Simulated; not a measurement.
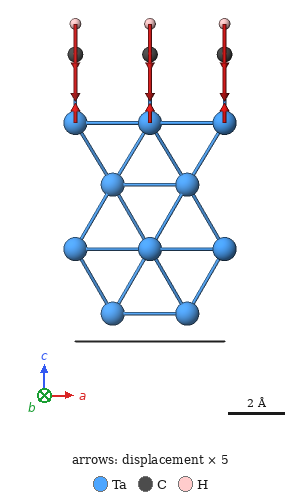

A constrained relaxation of a slab of composition Ta4HC (cut from the Im-3m phase). The starting structure is drawn; red arrows show the displacements, 5 times their true length.

A ball-and-stick model of the 2 × 2 repeat of the cell, outlined in the plane, without the vacuum, seen along the b axis.

Case: CH put at a top Ta site. The slab is the (1 1 0) face of Ta with CH on it. 2 atoms are held fixed.

All numbers below come from DFT PBEsol, scalar-relativistic, plane waves, PAW. Set-up: plane-wave cutoff 420 eV; k-point mesh 11 × 11 × 1; occupations gaussian; smearing width 0.1 eV; no spin polarisation; dipole correction; atoms relaxed in a fixed cell; force threshold 0.03 eV/Å; at most 70 steps.

**What did the optimiser do to the structure, and how much energy did it gain?**

After 4 accepted moves (6 points after the start) the energy has fallen by 1.252 eV per cell of the calculation. The largest force component left free by the constraints goes from 3.7 to 0.016 eV/Å. The line search rejected the trial step at point 2 of the run, counted from 0. 1 step only repeated the SCF at the same geometry. The largest moves, 0.34 Å, are those of C and H atoms. Largest moves by element: C 0.34 Å, H 0.34 Å, Ta 0.15 Å. The lattice vectors keep their values. Near-neighbour distances that change, for instance: C–Ta 2.460 → 1.971 Å, Ta–Ta 2.759 → 2.885 Å, Ta–Ta 3.210 → 3.319 Å, Ta–Ta 2.834 → 2.828 Å.

Limits of the set-up: the periodic images lie only 2.8 Å apart, so the values are limited by the cell's size.

Timing: the PBEsol relaxation behind this (6 atoms in its input) took 74 s of wall time on 2 threads of Intel Xeon Platinum 8488C (Sapphire Rapids), with a peak memory of 0.58 GiB. The command was `dft run input.yaml --threads 2 --pin off --max-ram 5120MiB --backend cpu --events-out ev --progress --plain --runs-dir out`. The host was shared, so the time is rough. The program was a development build.
